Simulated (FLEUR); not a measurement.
# Si (P6/mmm) in FLEUR: convergence with muffin-tin radii scaled

Aim: find how far muffin-tin radii scaled must go before the results for Si settle, at PBE. This setting moves, with any that are tied to it; all else stays.

Everything below comes from runs of FLEUR MaX-R8.1 (later development tree). Logs are shortened: lines on timing, memory, paths and dates and some standing lists are left out, and cuts for length are marked.

**1. The structure**

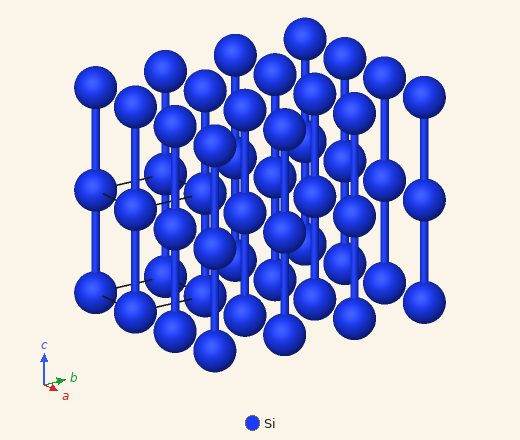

The structure, seen slightly off an axis (silicon blue).

This isn't the form of Si at room conditions, which is diamond.

**2. With muffin-tin radii scaled 0.75**

File inp.xml:

```xml
<?xml version="1.0" encoding="UTF-8" standalone="no"?>
<fleurInput fleurInputVersion="0.39">
   <comment>
      Si                                                                                                  
   </comment>
   <calculationSetup>
      <cutoffs Kmax="4.54" Gmax="14.1" GmaxXC="14.1" numbands="0"/>
      <scfLoop itmax="60" minDistance="0.00001" maxIterBroyd="15" imix="Anderson" alpha="0.05" precondParam="0.0" spinf="2.0" sdNocoIR="T"/>
      <coreElectrons ctail="T" frcor="F" kcrel="0" coretail_lmax="0"/>
      <xcFunctional name="pbe" relativisticCorrections="F"/>
      <magnetism jspins="1"/>
      <soc l_soc="F" theta="0.0" phi="0.0" spav="F"/>
      <expertModes spex="0" secvar="F"/>
      <geometryOptimization l_f="T" forcealpha="1.0" forcemix="BFGS" epsdisp="0.0005" epsforce="0.0002"/>
      <ldaU l_linMix="F" mixParam="0.05" spinf="1.0"/>
   </calculationSetup>
   <cell>
      <bzIntegration valenceElectrons="12.0" mode="hist" fermiSmearingEnergy="0.00183747">
         <kPointListSelection listName="default-1"/>
         <!-- k-points included here -->
         <xi:include xmlns:xi="http://www.w3.org/2001/XInclude" href="kpts.xml"> </xi:include>
      </bzIntegration>
      <!-- symmetry operations included here -->
      <xi:include xmlns:xi="http://www.w3.org/2001/XInclude" href="sym.xml"> </xi:include>
      <bulkLattice scale="1.0">
         <bravaisMatrix>
            <row-1>    4.9521082179493519     0.0000000000000000     0.0000000000000000</row-1>
            <row-2>   -2.4760541090691621     4.2886515190183623     0.0000000000000000</row-2>
            <row-3>    0.0000000000000000     0.0000000000000000     4.6607343233048963</row-3>
         </bravaisMatrix>
      </bulkLattice>
   </cell>
   <atomSpecies>
      <species name="Silicon (Si)" element="Si" atomicNumber="14">
         <mtSphere radius="1.62" gridPoints="715" logIncrement="0.016"/>
         <atomicCutoffs lmax="9" lnonsphr="9"/>
         <electronConfig flipSpins="F">
            <coreConfig>(1s1/2)</coreConfig>
            <valenceConfig>(2s1/2) (2p1/2) (2p3/2) (3s1/2) (3p1/2) (3p3/2)</valenceConfig>
            <stateOccupation state="(3p1/2)" spinUp="0.333333" spinDown="0.333333"/>
            <stateOccupation state="(3p3/2)" spinUp="0.666667" spinDown="0.666667"/>
         </electronConfig>
         <energyParameters s="3" p="3" d="3" f="4"/>
         <lo type="SCLO" l="0" n="2" eDeriv="0"/>
         <lo type="SCLO" l="1" n="2" eDeriv="0"/>
         <lo type="SCLO" l="2" n="3" eDeriv="2"/>
         <lo type="SCLO" l="3" n="4" eDeriv="2"/>
      </species>
   </atomSpecies>
   <atomGroups>
      <atomGroup species="Silicon (Si)">
         <relPos label="                   1">.0000000000 .0000000000 .0000000000</relPos>
         <force calculate="T" relaxXYZ="TTT"/>
      </atomGroup>
   </atomGroups>
   <output dos="F" band="F" slice="F">
      <checks vchk="F" cdinf="F"/>
      <bandDOS minEnergy="-.5*Htr" maxEnergy="0.5*Htr" sigma="0.015" storeEVData="T"/>
      <vacuumDOS vacdos="F" integ="F" star="F" nstars="0" locx1="0.0" locy1="0.0" locx2="0.0" locy2="0.0" nstm="0" tworkf="0.0"/>
      <unfoldingBand unfoldBand="F" supercellX="1" supercellY="1" supercellZ="1"/>
      <plotting iplot="0" polar="F">
         <plot TwoD="T" vec1="  1.0  0.0  0.0" vec2="  0.0  1.0  0.0" vec3="  0.0  0.0  1.0" zero="  0.0  0.0  0.0" file="plot"/>
      </plotting>
      <chargeDensitySlicing numkpt="0" minEigenval="0.0" maxEigenval="0.0" nnne="0" pallst="F"/>
      <specialOutput eonly="F"/>
      <moessbauerParams electricFieldGradient="T" isomerShift="T" coreHyperfine="T" valenceHyperfine="T"/>
      <magneticCircularDichroism mcd="F" energyLo="-10.0" energyUp="0.0"/>
   </output>
  <!-- We include the file relax.xml here to enable relaxations (see documentation) -->
  <xi:include xmlns:xi="http://www.w3.org/2001/XInclude" href="relax.xml"> <xi:fallback/> </xi:include>
</fleurInput>
```

File crystal.txt:

```
Si
&input cartesian=F /
2.6205428149  0.0000000000  0.0000000000
-1.3102714075  2.2694566494  0.0000000000
0.0000000000  0.0000000000  2.4663543900
1.8897261246
1.0 1.0 1.0

1
14 0.0000000000  0.0000000000  0.0000000000

&kpt div1=10 div2=10 div3=9 gamma=T /
```

Potentials or basis: all-electron, FLAPW.

The run is started by

```bash
$ inpgen -f crystal.txt -profile fastHighL
$ # inp.xml edited to the form shown
$ fleur_MPI
```

Wall time 15 s (1 thread of Arm Neoverse V2, shared host); peak memory 0.05 GiB.

What came out:

```yaml
Free_energy: -7891.8935 eV
Band_gap_on_the_k_mesh: none (metal or under the smearing width)
Valence_electrons_inside_the_program's_atomic_spheres: Si 8.86 (radii Si 1.62 bohr)
```

**3. With muffin-tin radii scaled 0.8**

Edit inp.xml of step 2 so:

```diff
@@ -34,3 +34,3 @@
       <species name="Silicon (Si)" element="Si" atomicNumber="14">
-         <mtSphere radius="1.62" gridPoints="715" logIncrement="0.016"/>
+         <mtSphere radius="1.728" gridPoints="715" logIncrement="0.016"/>
          <atomicCutoffs lmax="9" lnonsphr="9"/>
```

crystal.txt is that of step 2.

Potentials or basis: all-electron, FLAPW.

The run is started by

```bash
$ inpgen -f crystal.txt -profile fastHighL
$ # inp.xml edited to the form shown
$ fleur_MPI
```

It took 15 s on 1 thread of Arm Neoverse V2, shared host; peak memory 0.05 GiB.

Results:

```
Free energy                                           : -7891.9327 eV
Band gap on the k mesh                                : none (metal or under the smearing width)
Valence electrons inside the program's atomic spheres : Si 9.09 (radii Si 1.728 bohr)
```

**4. With muffin-tin radii scaled 0.85**

Edit inp.xml of step 3 so:

```diff
@@ -34,3 +34,3 @@
       <species name="Silicon (Si)" element="Si" atomicNumber="14">
-         <mtSphere radius="1.728" gridPoints="715" logIncrement="0.016"/>
+         <mtSphere radius="1.836" gridPoints="715" logIncrement="0.016"/>
          <atomicCutoffs lmax="9" lnonsphr="9"/>
```

crystal.txt is that of step 3.

The run is started by

```bash
$ inpgen -f crystal.txt -profile fastHighL
$ # inp.xml edited to the form shown
$ fleur_MPI
```

Run time: 16 s. Hardware: 1 thread of Arm Neoverse V2, shared host; peak memory 0.05 GiB.

Results:

```yaml
Free_energy: -7891.9460 eV
Band_gap_on_the_k_mesh: none (metal or under the smearing width)
Valence_electrons_inside_the_program's_atomic_spheres: Si 9.33 (radii Si 1.836 bohr)
```

**5. With muffin-tin radii scaled 0.9**

Edit inp.xml of step 4 so:

```diff
@@ -34,3 +34,3 @@
       <species name="Silicon (Si)" element="Si" atomicNumber="14">
-         <mtSphere radius="1.836" gridPoints="715" logIncrement="0.016"/>
+         <mtSphere radius="1.944" gridPoints="715" logIncrement="0.016"/>
          <atomicCutoffs lmax="9" lnonsphr="9"/>
```

crystal.txt is that of step 4.

The run is started by

```bash
$ inpgen -f crystal.txt -profile fastHighL
$ # inp.xml edited to the form shown
$ fleur_MPI
```

It took 15 s on 1 thread of Arm Neoverse V2, shared host; peak memory 0.05 GiB.

Results:

- Free energy: -7891.9505 eV
- Band gap on the k mesh: none (metal or under the smearing width)
- Valence electrons inside the program's atomic spheres: Si 9.59 (radii Si 1.944 bohr)

**6. With muffin-tin radii scaled 0.95**

Edit inp.xml of step 5 so:

```diff
@@ -34,3 +34,3 @@
       <species name="Silicon (Si)" element="Si" atomicNumber="14">
-         <mtSphere radius="1.944" gridPoints="715" logIncrement="0.016"/>
+         <mtSphere radius="2.052" gridPoints="715" logIncrement="0.016"/>
          <atomicCutoffs lmax="9" lnonsphr="9"/>
```

crystal.txt is that of step 5.

Potentials or basis: all-electron, FLAPW.

The run is started by

```bash
$ inpgen -f crystal.txt -profile fastHighL
$ # inp.xml edited to the form shown
$ fleur_MPI
```

Wall time 15 s (1 thread of Arm Neoverse V2, shared host); peak memory 0.05 GiB.

What came out:

```yaml
Free_energy: -7891.9519 eV
Band_gap_on_the_k_mesh: none (metal or under the smearing width)
Valence_electrons_inside_the_program's_atomic_spheres: Si 9.86 (radii Si 2.052 bohr)
```

**7. With muffin-tin radii scaled 1**

Edit inp.xml of step 6 so:

```diff
@@ -34,3 +34,3 @@
       <species name="Silicon (Si)" element="Si" atomicNumber="14">
-         <mtSphere radius="2.052" gridPoints="715" logIncrement="0.016"/>
+         <mtSphere radius="2.16" gridPoints="715" logIncrement="0.016"/>
          <atomicCutoffs lmax="9" lnonsphr="9"/>
```

crystal.txt is that of step 6.

Potentials or basis: all-electron, FLAPW.

The run is started by

```bash
$ inpgen -f crystal.txt -profile fastHighL
$ # inp.xml edited to the form shown
$ fleur_MPI
```

What it wrote:

```text
Welcome to FLEUR        (www.flapw.de)
      MaX-Release 8.1          (www.max-centre.eu)

 ========== k-point set info ==========
 Selected k-point list: default-1
 k-point list type: mesh
 10 x 10 x 9
 Number of k points: 70

 ------------Calculation Setup---------------------------
 Number of MPI-tasks      :            1
 Number of PE/node        :            1
 Number of OMP-threads    :            1
 Most efficient MPI parallelization for:
           1           2           5           7          10          14          35          70
 Additional eigenvalue parallelization possible
 Number of basis functions:          202
 Approximate size of matrices (H+S) per k-point:         0.001 GB
 --------------------------------------------------------
 Iteration:     1   Distance:       4.68611102 me/bohr^3
 Iteration:     2   Distance:       4.43894654 me/bohr^3
 Iteration:     3   Distance:       0.95260286 me/bohr^3
 Iteration:     4   Distance:       0.25379017 me/bohr^3
 Iteration:     5   Distance:       0.06786609 me/bohr^3
 Iteration:     6   Distance:       0.01145571 me/bohr^3
 Iteration:     7   Distance:       0.01033221 me/bohr^3
 Iteration:     8   Distance:       0.00122187 me/bohr^3
 Iteration:     9   Distance:       0.00059659 me/bohr^3
 Iteration:    10   Distance:       0.00006959 me/bohr^3
 Iteration:    11   Distance:       0.00000686 me/bohr^3

 ********************************************************************
 Run finished successfully
 Stop message:
   Structural relaxation: Done
 ********************************************************************
```

out.xml (last iteration):

```text
<iteration numberForCurrentRun="   12" overallNumber="   12">
         <energyParameters units="Htr">
            <atomicEP atomType="1" spin="1" branch="3s" branchLowest="-4.58" branchHighest="1.18" value="0.0115308045"/>
            <atomicEP atomType="1" spin="1" branch="3p" branchLowest="-2.96" branchHighest="1.65" value="0.1969935946"/>
            <atomicEP atomType="1" spin="1" branch="3d" branchLowest="-9.99" branchHighest="2.06" value="0.3917769781"/>
            <atomicEP atomType="1" spin="1" branch="4f" branchLowest="-9.99" branchHighest="4.20" value="0.5597663395"/>
            <loAtomicEP atomType="1" spin="1" branch="2s" branchLowest="-65.08" branchHighest="-4.58" value="-4.5765306170"/>
            <loAtomicEP atomType="1" spin="1" branch="2p" branchLowest="-9.99" branchHighest="-2.96" value="-2.9613401898"/>
            <loAtomicEP atomType="1" spin="1" branch="3d" branchLowest="-9.99" branchHighest="2.06" value="0.3917764518"/>
            <loAtomicEP atomType="1" spin="1" branch="4f" branchLowest="-9.99" branchHighest="4.20" value="0.5597693210"/>
         </energyParameters>
         <eigenvalues>
            <eigenvaluesAt spin="1" ikpt="1" k_x="0.00000000" k_y="0.00000000" k_z="0.00000000">
                      -4.5766025366       -2.9616564925       -2.9616564925       -2.9598739639       -0.1560956780
                       0.6392821261        0.6579873783        0.7456701687        0.7456701687        0.8143570901
            </eigenvaluesAt>
            <eigenvaluesAt spin="1" ikpt="2" k_x="0.00000000" k_y="0.00000000" k_z="0.11111111">
                      -4.5765944577       -2.9616511697       -2.9616511697       -2.9599458229       -0.1454753040
                       0.4974884710        0.7540156437        0.7540156437        0.7948536832        0.8228079704
            </eigenvaluesAt>
            <eigenvaluesAt spin="1" ikpt="3" k_x="0.00000000" k_y="0.00000000" k_z="0.22222222">
                      -4.5765740144       -2.9616377518       -2.9616377518       -2.9601273206       -0.1138484608
                       0.3550776852        0.7788847325        0.7788847325        0.8468183643        0.8468183644
            </eigenvaluesAt>
            <eigenvaluesAt spin="1" ikpt="4" k_x="0.00000000" k_y="0.00000000" k_z="0.33333333">
                      -4.5765508927       -2.9616228330       -2.9616228330       -2.9603339534       -0.0622137522
                       0.2276038909        0.8192677509        0.8192677509        0.8808951134        0.8808951134
            </eigenvaluesAt>
         </eigenvalues>
         <bandgap value="0.1229253570" units="eV"/>
         <sumValenceSingleParticleEnergies value="-26.2899556236" units="Htr"/>
         <FermiEnergy value="0.3632447012" units="Htr"/>
         <valenceDensity>
            <mtCharges spin="1">
               <mtCharge atomType="1" total="10.1381934" s="2.9454423" p="7.0465173" d="0.1344987" f="0.0105303"/>
            </mtCharges>
            <spinDependentCharge spin="1" total="12.0000000" interstitial="1.8618066" mtSpheres="10.1381934"/>
            <totalCharge value="12.0000000000"/>
         </valenceDensity>
         <coreStates atomType="     1" atomicNumber=" 14" spin="1" kinEnergy="    185.6374143958" eigValSum="   -130.1511589225" lostElectrons=" 0.000000">
            <state n="1" l="0" j="0.5" energy="-65.0755794612" weight="1.0000000000"/>
         </coreStates>
         <allElectronCharges>
            <spinDependentCharge spin="1" total="14.0000000" interstitial="1.8618066" mtSpheres="12.1381934"/>
            <totalCharge value="14.0000000001"/>
         </allElectronCharges>
         <moessbauerParams unitsHFF="kG" unitsIS="e/bohr^3" unitsEFG="Htr/bohr^2">
            <coreIsomerShift atomType="1" isTotal="1776.19292">
               <shell n="1" l="0" isomerShift="1776.19292"/>
            </coreIsomerShift>
            <isomerShift atomType="1" nucleusRadius="0.0000718" averageDensity="1909.94211"/>
            <electricFieldGradient atomType="1" VXX="0.12190" VYY="0.12190" VZZ="-0.24379" asymParam="0.00000">
            </electricFieldGradient>
         </moessbauerParams>
         <totalEnergy                                    value="     -290.0237772479" units="Htr">
            <sumOfEigenvalues                            value="     -156.4411145461">
               <coreElectrons value="-130.1511589225"/>
               <valenceElectrons value="-26.2899556236"/>
            </sumOfEigenvalues>
            <densityCoulombPotentialIntegral value="-420.2720667814"/>
            <densityEffectivePotentialIntegral value="-447.2633114840"/>
            <chargeDenXCDenIntegral value="-20.8979154876"/>
            <FockExchangeEnergyValence value="0.0000000000"/>
            <FockExchangeEnergyCore value="0.0000000000"/>
            <atomTypeDependentContributions atomType="1">
               <electronNucleiInteractionDifferentMTs value="342.1404456283"/>
               <MadelungTerm value="-7.6715796792"/>
            </atomTypeDependentContributions>
            <tkbTimesEntropy value="0.0001171723"/>
            <freeEnergy value="-290.0238944202"/>
            <extrapolationTo0K value="-290.0238358341"/>
         </totalEnergy>
         <totalForcesOnRepresentativeAtoms units="Htr/bohr">
            <forceTotal atomType="1" x="0.000000" y="0.000000" z="0.000000" F_x="0.00000000" F_y="0.00000000" F_z="0.00000000"/>
         </totalForcesOnRepresentativeAtoms>
      </iteration>
```

It took 15 s on 1 thread of Arm Neoverse V2, shared host; peak memory 0.05 GiB.

Results:

```yaml
Free_energy: -7891.9522 eV
Band_gap_on_the_k_mesh: none (metal or under the smearing width)
Valence_electrons_inside_the_program's_atomic_spheres: Si 10.14 (radii Si 2.16 bohr)
```

**8. The series at a glance**

```csv
muffin-tin radii scaled,"energy less the tightest run, at zero smearing (meV/atom)",SCF cycles,CPU time (s),peak memory (GiB)
0.75,58.72,12,15,0.05
0.8,19.51,12,15,0.05
0.85,6.19,12,16,0.05
0.9,1.72,12,15,0.05
0.95,0.31,12,15,0.05
1,0.00,12,15,0.05
```

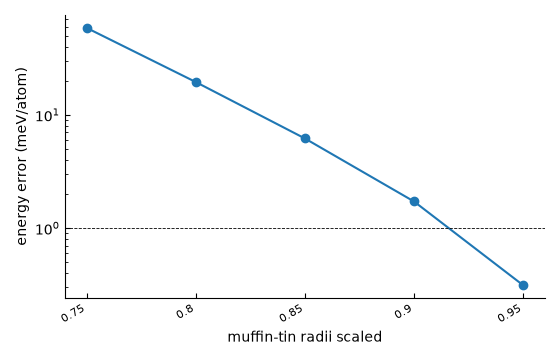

Size of the energy error against the tightest run, which is left out; errors under 0.01 meV/atom are drawn at 0.01, and the dashed line marks 1 meV/atom.

Against the tightest run, the energy stays within 1 meV/atom from 0.95 on. The tightest run that finished is the yardstick and may itself not be fully converged.
